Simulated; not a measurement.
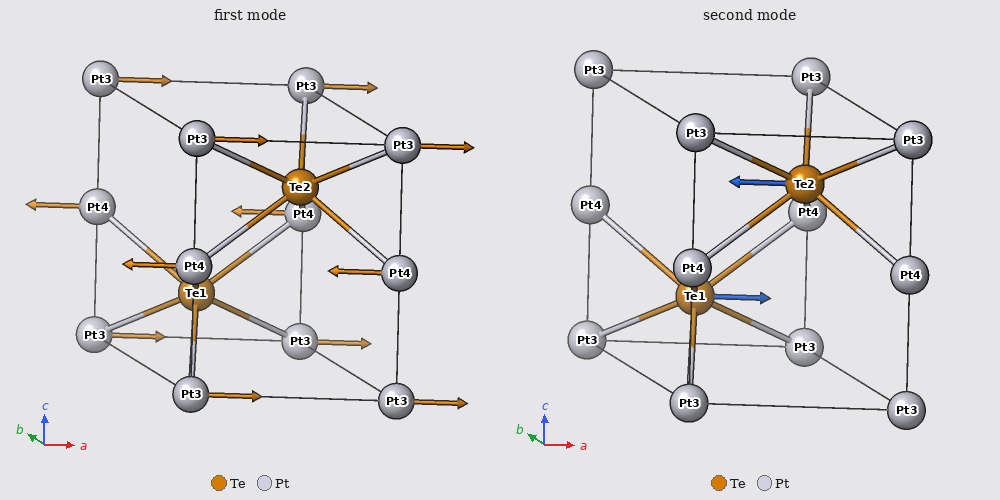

The system is TePt (P6_3/mmc, No. 194; 4 atoms in the cell); the picture shows the reference structure; its two panels give the patterns of the first and the second mode as arrows. The energy is mapped over two normal modes frozen in (zone-centre modes of the 4-atom cell of this scan). Coordinates scanned: (1) amplitude of mode 4 (41 cm⁻¹), largest displacement; (2) amplitude of mode 7 (114 cm⁻¹), largest displacement. Nothing is relaxed (the cell and all other modes fixed). The grid has 7 × 7 points; 16 points were computed and 33 follow by symmetry. Points are written as (first, second). Energies: eV per cell, counted from the lowest grid point. Method: DFT LDA, scalar-relativistic, plane waves, PAW. Settings: cutoff 420 eV, k-mesh 12×12×8 in the order of the run's cell vectors, gaussian smearing 0.15 eV, no spin polarisation.

Its coordinates:

```xyz
4
Lattice="4.1983 0.0000 0.0000 -2.0991 3.6358 0.0000 0.0000 0.0000 5.5041" Properties=species:S:1:pos:R:3 pbc="T T T"
Te    0.0000    2.4239    1.3760
Te    2.0991    1.2119    4.1281
Pt    0.0000    0.0000    0.0000
Pt    0.0000    0.0000    2.7520
```

Range: amplitude of mode 4 (41 cm⁻¹), largest displacement from −0.496 to 0.496 Å; amplitude of mode 7 (114 cm⁻¹), largest displacement from −0.222 to 0.222 Å.

### What will the energy surface look like?

The lowest grid point is at (0.000 Å, 0.000 Å). No other kind of well shows on this grid. The highest grid point, (−0.496 Å, −0.222 Å), lies 1.40 eV above the lowest.

```csv
"second ↓, first →",−0.496,−0.331,−0.165,0.000,0.165,0.331,0.496
0.222,1.40,0.69,0.39,0.31,0.39,0.69,1.40
0.148,1.06,0.43,0.19,0.13,0.19,0.43,1.06
0.074,0.86,0.28,0.08,0.03,0.08,0.28,0.86
0.000,0.79,0.23,0.04,0.00,0.04,0.23,0.79
−0.074,0.86,0.28,0.08,0.03,0.08,0.28,0.86
−0.148,1.06,0.43,0.19,0.13,0.19,0.43,1.06
−0.222,1.40,0.69,0.39,0.31,0.39,0.69,1.40
```

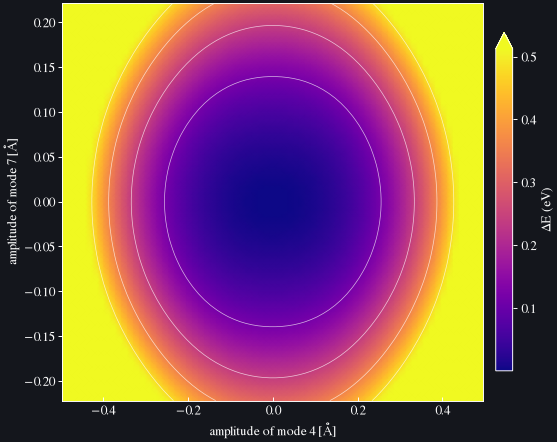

Drawn: a smooth colour map with a few white contour lines, one colour for all values above the top of the scale. Between grid points the surface is interpolated.

Time for the 16 points that were run: 13 min on 2 threads of Arm Neoverse V2, with other jobs on the host.

PAW datasets: the set soft_1.
